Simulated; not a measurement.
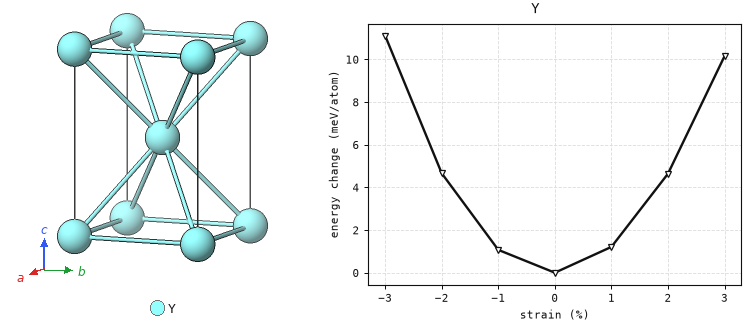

The plot gives the computed energy change against strain for Y, space group Fm-3m (No. 225). The cell is drawn beside the plot.

Structure:
```
CELL_PARAMETERS angstrom
2.48847 2.48847 0.00000
-2.48847 2.48847 0.00000
0.00000 0.00000 4.97694
ATOMIC_POSITIONS crystal
Y 0.00000 0.00000 0.00000
Y 0.50000 0.50000 0.50000
```

Computed with an electronic-structure code: energy, stress and cell of a relaxed crystal along a series of strains, atoms and what the cell freedom names relaxed within the symmetry; plane waves with PAW datasets, Γ-centred k mesh; energies extrapolated to zero smearing. Level: PBEsol, no spin polarisation.

wave cutoff 420 eV; k mesh 14×14×10; occupations Gaussian; smearing width 0.1 eV; strain kind biaxial in the ab plane; cell freedom length and tilt of c free.

Does the undistorted structure sit at the bottom of the curve?

Answer. Yes: the energy rises on both sides of the starting structure, which is therefore a minimum along this path.

Is there a gap?

Answer. No, the levels on the k mesh show a metal at every point.

Wall time of the runs with 2 atoms in the input: PBEsol single point, 7.6 s; PBEsol cell relaxation (6 runs), 34 to 41 s each. They ran on one thread of Arm Neoverse V1. Each time covers all that its run computed. The hosts were shared, and the program was a development build.
